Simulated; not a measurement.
Input of the run:

```yaml
crystal:
  lattice:
    - [2.5221, 0.0, 0.0]
    - [-1.26105, 2.1842026709, 0.0]
    - [0.0, 0.0, 8.2371]
  atoms:
    - { symbol: C, position: [0.6666666667, 0.3333333333, 0.84375] }
    - { symbol: C, position: [0.3333333333, 0.6666666667, 0.34375] }
    - { symbol: C, position: [0.6666666667, 0.3333333333, 0.65625] }
    - { symbol: C, position: [0.3333333333, 0.6666666667, 0.15625] }
    - { symbol: C, position: [0.0, 0.0, 0.90625] }
    - { symbol: C, position: [0.0, 0.0, 0.40625] }
    - { symbol: C, position: [0.0, 0.0, 0.59375] }
    - { symbol: C, position: [0.0, 0.0, 0.09375] }
hamiltonian:
  xc: pbe
  pseudopotentials: { kind: paw }
kpoints:
  mp_grid: { grid: [12, 12, 4] }
  band_path:
    path:
      - [[0.0, 0.0, 0.0], [0.5, 0.0, 0.0], [0.3333333333, 0.3333333333, 0.0], [0.0, 0.0, 0.0], [0.0, 0.0, 0.5], [0.5, 0.0, 0.5], [0.3333333333, 0.3333333333, 0.5], [0.0, 0.0, 0.5]]
      - [[0.5, 0.0, 0.5], [0.5, 0.0, 0.0]]
      - [[0.3333333333, 0.3333333333, 0.0], [0.3333333333, 0.3333333333, 0.5]]
    npoints: 10
scf:
  occupations: { method: fermi_dirac, width: 0.05 }
  n_extra_bands: 20
output:
  forces: true
  stress: true
  eigenvalues: true
  fatbands: true
```

System: C, space group P6_3/mmc, 8 atoms in the cell.

Method: PBE, built-in PAW, no spin polarisation, no spin-orbit coupling, 12×12×4 k mesh, 420 eV cutoff, Fermi-Dirac smearing of 0.05 eV.

Predict the main features of the band structure and density of states. The path is Γ–M–K–Γ–A–L–H–A|L–M|K–H.

An insulator. The gap along this path is 4.42 eV and indirect, from the valence-band top at Γ to the conduction-band bottom between Γ and M; the smallest direct gap is 5.19 eV, at Γ. At M the lowest conduction band lies only 0.04 eV higher. Two bands meet at the valence-band top at Γ: it is doubly degenerate (spin aside). The top valence band spans 5.1 eV and the lowest conduction band 2.6 eV. The direct gaps are 7.40 eV at M, 6.66 eV at A and 8.49 eV at L.

LDA, GGA and most meta-GGA functionals understate gaps. This is a hexagonal form of diamond, not graphite.

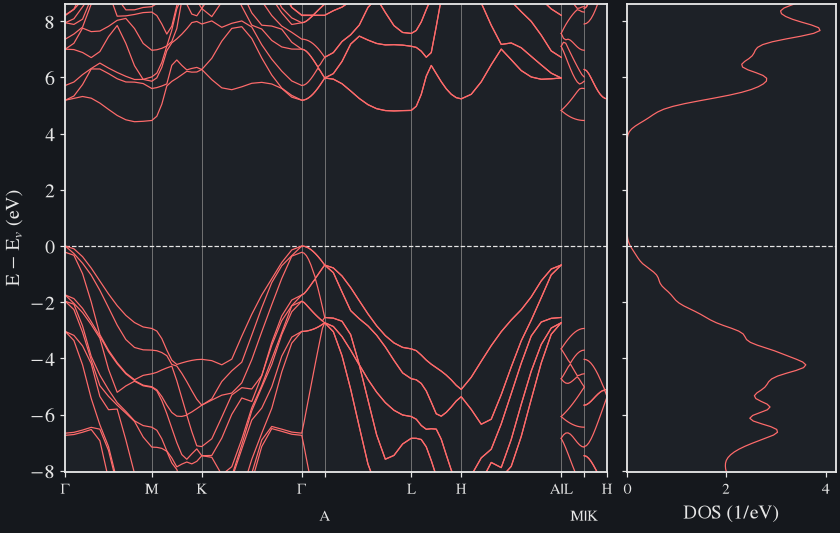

Band structure and density of states. Energies are counted from the top of the valence band. The DOS curve is built from the levels of the k mesh with Gaussians 0.55 eV wide, which also blur the band edges; ripples of that width can come from the mesh.

Time and hardware: the PBE band structure behind this (8 atoms in its input) took 6.1 s of wall time on 4 threads of Intel Xeon at 2.5 GHz (Skylake/Cascade Lake), with a peak memory of 0.4 GiB. Command: `dft run input.yaml --threads 4 --pin off --max-ram 11264MiB --backend cpu --events-out ev --progress --plain --runs-dir out`. The host was shared, and the program was a development build.
